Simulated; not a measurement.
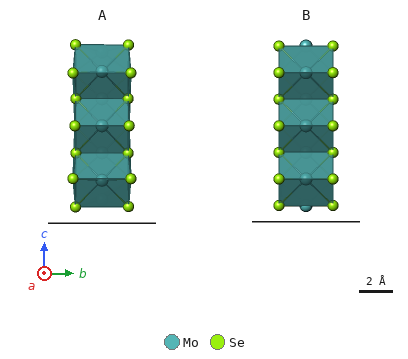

Two geometries of a slab of composition MoSe2 (cut from the R3m phase), drawn at one scale. One is the start of a relaxation, the other its converged end. A polyhedral model of the cell of the calculation, outlined in the plane, without the vacuum (origin shifted), seen along the a axis.

Level of theory: DFT PBEsol, scalar-relativistic, plane waves, PAW. Settings: plane-wave cutoff 420 eV; k-point mesh 5 × 4 × 1; occupations gaussian; smearing width 0.05 eV; no spin polarisation; dipole correction; atoms relaxed in a fixed cell; force threshold 0.02 eV/Å; at most 60 steps.

**Which of the two is the end point?**

Structure A is the relaxed one. Case: (1 1 0) slab, atoms relaxed. The slab is the (1 1 0) face of MoSe2. After 6 geometry steps the energy has fallen by 0.813 eV per cell of the calculation. The largest force component goes from 1.9 to 0.02 eV/Å. The largest moves relative to the layer's centre, 0.39 Å, are those of Mo atoms. Largest moves by element: Mo 0.39 Å, Se 0.13 Å. The cell stays as it was. Among the contacts that change: Mo–Mo 3.272 → 2.884 Å, Mo–Mo 3.272 → 3.053 Å, Mo–Se 2.516 → 2.430 Å, Mo–Se 2.517 → 2.567 Å. Bond angles that change, for instance: Se–Mo–Se 135.9° → 154.7°, Mo–Se–Mo 81.1° → 69.8°, Se–Mo–Se 82.7° → 92.5°.

Time and hardware: the PBEsol relaxation behind this (21 atoms in its input) took 8.9 min (wall time) on 4 threads of Arm Neoverse V2, with a peak memory of 4 GiB. The command was `dft run input.yaml --threads 4 --pin off --max-ram 10240MiB --backend cpu --events-out ev --progress --plain --runs-dir out`. The host was shared, and the program was a development build.
